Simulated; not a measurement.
## TiNi (P2_1/m): the states at the Fermi level

Input

```yaml
crystal:
  lattice:
    - [2.8837, 0.0, 0.0]
    - [0.0, 4.1062, 0.0]
    - [-0.64457469, 0.0, 4.62267739]
  atoms:
    - { symbol: Ti, position: [0.4113, 0.75, 0.7184] }
    - { symbol: Ti, position: [0.5887, 0.25, 0.2816] }
    - { symbol: Ni, position: [0.9613, 0.25, 0.8252], spin: 2.0 }
    - { symbol: Ni, position: [0.0387, 0.75, 0.1748], spin: 2.0 }
basis:
  ecutwfc: 420
kpoints:
  mp_grid: { grid: [14, 10, 8] }
hamiltonian:
  xc: pbe
scf:
  occupations: { method: gaussian, width: 0.05 }
output:
  forces: true
  eigenvalues: true
  eigenstates:
    nscf_kmesh: { grid: [20, 14, 12] }
    top_band: c6
    de_dk: true
    localisation: true
  stress: true
  populations: true
checkpoint:
  write: ck
  compress: false
  write_wavefunctions: false
  write_every: 100000
magnetization:
  spin_polarized: true
```

Launched as:

```sh
dft run input.yaml --threads 1 --pin off --max-ram 3072MiB --backend cpu --events-out ev --progress --plain --runs-dir out
```

Computed with DFT PBE, scalar-relativistic, plane waves, PAW; levels and slopes on a dense k mesh at the converged density. Started with collinear moments, which vanished: the result is non-magnetic and both spins have the same bands. The levels come from a k mesh of 20×14×12 points. The geometry was not relaxed.

Part 1: The sheets

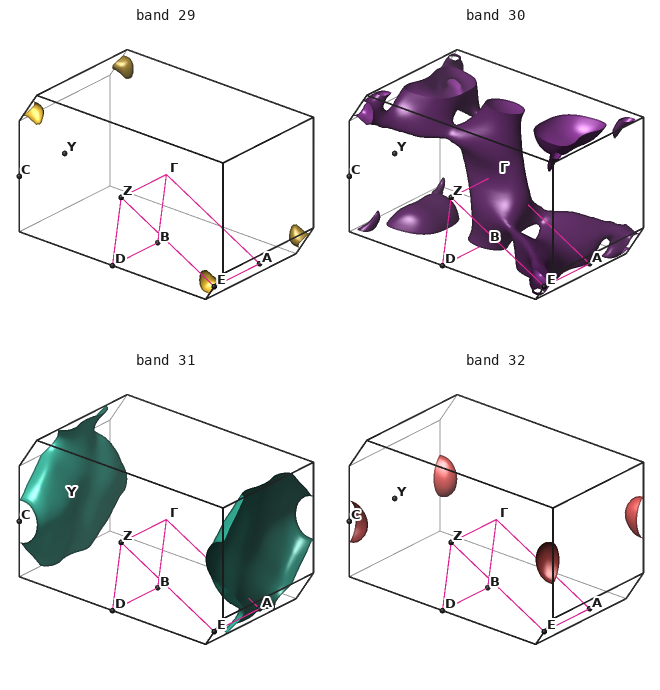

The figure shows the computed Fermi surface of this crystal. Each panel holds one band. The brighter face of a sheet looks towards empty states.

Question: Describe the Fermi surface sheet by sheet.

Answer: Four bands cross the Fermi level; this is a three-dimensional metal.

Band 29: one hole pocket centred at E, no more than about three mesh steps wide (0.15 % of the zone).
Band 30: an open hole network that joins neighbouring zones in all directions (13 % of the zone).
Band 31: an open sheet between a empty part that runs through the repeated zones in all directions and a filled one that does so in two.
Band 32: one electron pocket centred at C (0.36 % of the zone).
A pocket cut by a face of the zone is counted once with the part on the opposite face.
The shape of the surface of band 30 and band 31 changes its kind within 0.03 eV of this level, so small parts may appear, vanish, join or separate.

Question: How large are the density of states and the plasma frequency?

Answer: The density of states at the Fermi level is 2.6 states/eV per primitive cell. The intraband plasma frequencies along the three principal axes, in ascending order, are 2.5, 2.6 and 4.0 eV.

Part 2: Speeds

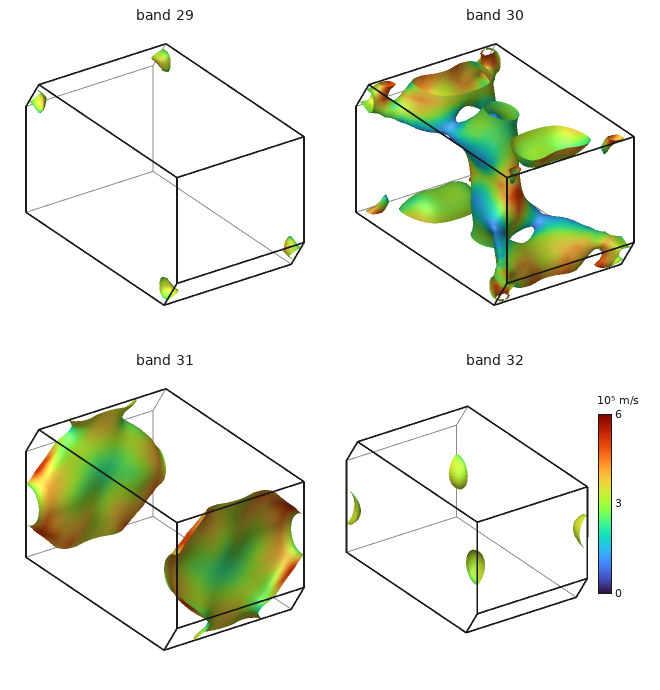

Fermi surface of this crystal, coloured by the Fermi speed.

Question: Give the range and mean of the Fermi speed for each band.

Answer: Band 29: 2.4 to 4.0 × 10⁵ m/s over most of the sheet, 3.4 × 10⁵ m/s on average over states. Band 30: 1.4 to 4.5 × 10⁵ m/s over most of the sheet, 2.6 × 10⁵ m/s on average over states. Band 31: 2.5 to 4.7 × 10⁵ m/s over most of the sheet, 3.4 × 10⁵ m/s on average over states. Band 32: 2.7 to 3.6 × 10⁵ m/s over most of the sheet, 3.3 × 10⁵ m/s on average over states.

Question: Which of these bands adds most to the density of states at the Fermi level?

Answer: Band 30, with 1.8 of 2.6 states/eV per cell.

Part 3: Cuts and bands

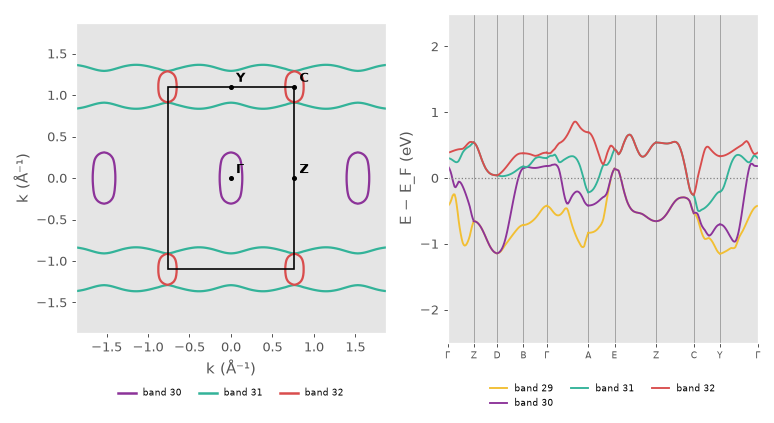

This crystal: cut through the Fermi surface in the plane through Γ, Z and Y, and the bands that cross the Fermi level.

Question: Give each band's level at the labelled points, in eV from the Fermi level.

Answer:
```tsv
band	Γ	Z	B	Y	C	D
band 29	−0.42	−0.66	−0.71	−1.15	−0.53	−1.14
band 30	+0.18	−0.66	+0.15	−0.70	−0.53	−1.14
band 31	+0.30	+0.54	+0.17	−0.21	−0.26	+0.04
band 32	+0.39	+0.54	+0.38	+0.33	−0.26	+0.04
```

Negative values are filled states.

The mesh is coarse (steps of 0.11 Å⁻¹). Necks and pockets thinner than about two mesh steps aren't resolved, so separate pockets may in truth be joined.

Cost: 5.1 min on 1 thread of Intel(R) Xeon(R) Platinum 8175M CPU @ 2.50GHz (Skylake/Cascade Lake), on a shared host, peak memory 1.7 GiB.
